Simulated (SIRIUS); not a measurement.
**Sb: 7 runs along one coordinate**

System: Sb (1 atom in the cell).
Method: Kohn-Sham DFT of a periodic cell, PBEsol, dojo-sr-pbesol-0.4.1-standard, no spin polarisation (SIRIUS 7.10.0).

The 7 runs differ only in the geometry, by an even scaling of the cell at fixed fractional positions. The structure derives from a Materials Project entry.

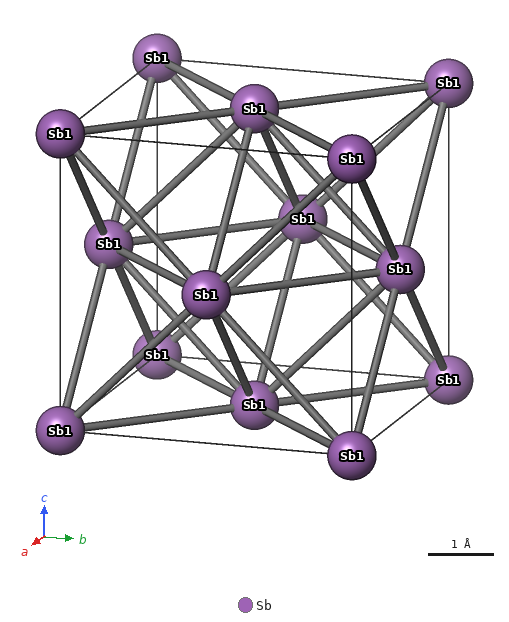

Figure 1. The structure of run 4 (ball-and-stick view of the cell 4 times as large as that of the calculation, set on its symmetry axes, seen slightly off an axis; atoms are numbered from 1 in the order of the input). An atom can appear more than once, as a periodic image.

### Input of run 4
```
{
  "control": {
    "processing_unit": "cpu",
    "verbosity": 2,
    "num_bands_to_print": 14,
    "print_forces": true,
    "print_stress": true
  },
  "parameters": {
    "electronic_structure_method": "pseudopotential",
    "xc_functionals": ["XC_GGA_X_PBE_SOL", "XC_GGA_C_PBE_SOL"],
    "gk_cutoff": 9.0,
    "pw_cutoff": 18.0,
    "ngridk": [10, 10, 10],
    "shiftk": [0, 0, 0],
    "smearing": "fermi_dirac",
    "smearing_width": 0.0018374661,
    "num_bands": 14,
    "num_mag_dims": 0,
    "num_dft_iter": 100,
    "energy_tol": 1e-08,
    "density_tol": 1e-06
  },
  "iterative_solver": {
    "type": "davidson",
    "min_tolerance": 1e-09,
    "tolerance_scale": [0.1, 0.25]
  },
  "mixer": {
    "type": "anderson",
    "beta": 0.7,
    "max_history": 8
  },
  "settings": {
    "tol_ne": 1e-10,
    "pseudo_grid_cutoff": 6.5
  },
  "unit_cell": {
    "lattice_vectors": [
      [0.0, 4.480998940891, 4.480998940891],
      [4.480998940891, 0.0, 4.480998940891],
      [4.480998940891, 4.480998940891, 0.0]
    ],
    "atom_coordinate_units": "lattice",
    "atom_types": ["Sb"],
    "atom_files": {
      "Sb": "Sb.json"
    },
    "atoms": {
      "Sb": [
        [0.0, 0.0, 0.0]
      ]
    }
  }
}
```

Command:
```bash
upf_to_json Sb.upf
OMP_NUM_THREADS=1 sirius.scf --input=sirius.json --output=out.json --task=0
```

Lattice vectors (Å) and fractional positions of run 4:
```
   0.000000    2.371243    2.371243
   2.371243    0.000000    2.371243
   2.371243    2.371243    0.000000
Sb  0.000000  0.000000  0.000000
```

Run 2 differs from it as follows:
```diff
-      [0.0, 4.480998940891, 4.480998940891],
-      [4.480998940891, 0.0, 4.480998940891],
-      [4.480998940891, 4.480998940891, 0.0]
+      [0.0, 4.420437477284, 4.420437477284],
+      [4.420437477284, 0.0, 4.420437477284],
+      [4.420437477284, 4.420437477284, 0.0]
```

### Results, with one run withheld

| run | volume per atom (Å³) | free energy per atom, from the lowest run given (meV) | pressure (GPa) |
| --- | --- | --- | --- |
| 1 | 25.066 | 10.25 | 2.99 |
| 2 | 25.599 | ? | ? |
| 3 | 26.133 | 0.00 | 0.07 |
| 4 | 26.666 | 1.64 | −1.18 |
| 5 | 27.199 | 7.26 | −2.33 |
| 6 | 27.733 | 16.59 | −3.39 |
| 7 | 28.266 | 29.31 | −4.37 |

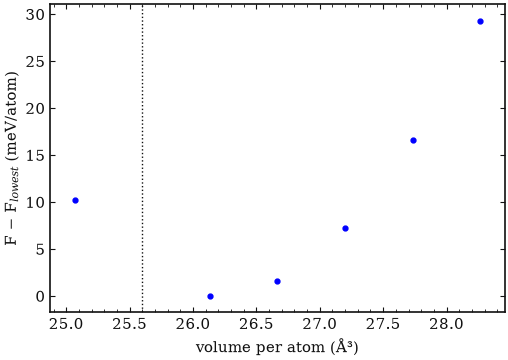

Figure 2. Free energy per atom of the runs given; the dotted line marks run 2.

Fit the runs given and predict run 2.

A cubic polynomial in V^(−2/3) (the Birch–Murnaghan form), fitted to the 6 runs given, misses them by at most 0.01 meV per atom. With x = V^(−2/3) − 0.11164 Å⁻², it reads F = 2.7549 − 3203.7 x + 9.3037e+05 x² − 3.4535e+06 x³ (meV per atom). At run 2 it gives 2.76 meV per atom, and the run itself gives 2.69. The slope of the fit gives a pressure −dF/dV of 1.52 GPa there, and the run prints 1.44 GPa. The two needn't agree exactly: the fit is approximate, and the printed stress carries an error of its own. The fit has its minimum at 26.194 Å³ per atom, where V d²F/dV² gives 63.8 GPa: the bulk modulus at this level, since symmetry fixes the shape and the positions.

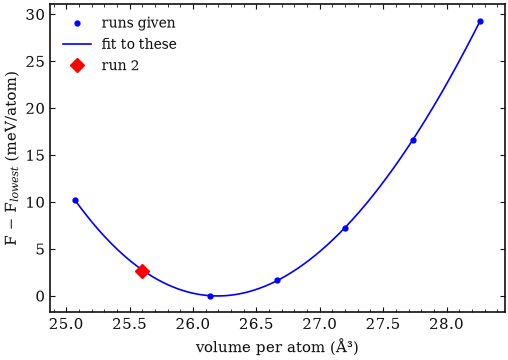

Figure 3. The fit and the withheld run.

### Some lines of the output (run 2)
```
[...]
[find] Total energy                   :     -90.77294614 (Ha),    -181.54589229 (Ry)
[find] Free energy (E-TS)             :     -90.77319707 (Ha),    -181.54639413 (Ry)
[find] Efermi                         :       0.47214187
[find] Total energy                   :     -90.77294620 (Ha),    -181.54589241 (Ry)
[find] Free energy (E-TS)             :     -90.77319713 (Ha),    -181.54639427 (Ry)
[find] Efermi                         :       0.47213954
[find] Total energy                   :     -90.77294622 (Ha),    -181.54589244 (Ry)
[find] Free energy (E-TS)             :     -90.77319715 (Ha),    -181.54639430 (Ry)
[find] Efermi                         :       0.47214046
[find] Total energy                   :     -90.77294622 (Ha),    -181.54589245 (Ry)
[find] Efermi                         :       0.47214115
[find] Free energy (E-TS)             :     -90.77319715 (Ha),    -181.54639431 (Ry)
[find] Efermi                         :       0.47214086
[find] Efermi                         :       0.47214088
```

Run times: 7 timed runs behind this (PBEsol single point) took 20 to 22 s of wall time each (median 21 s), on one thread of Arm Neoverse V2. The hosts were shared with other jobs, which can slow a run.
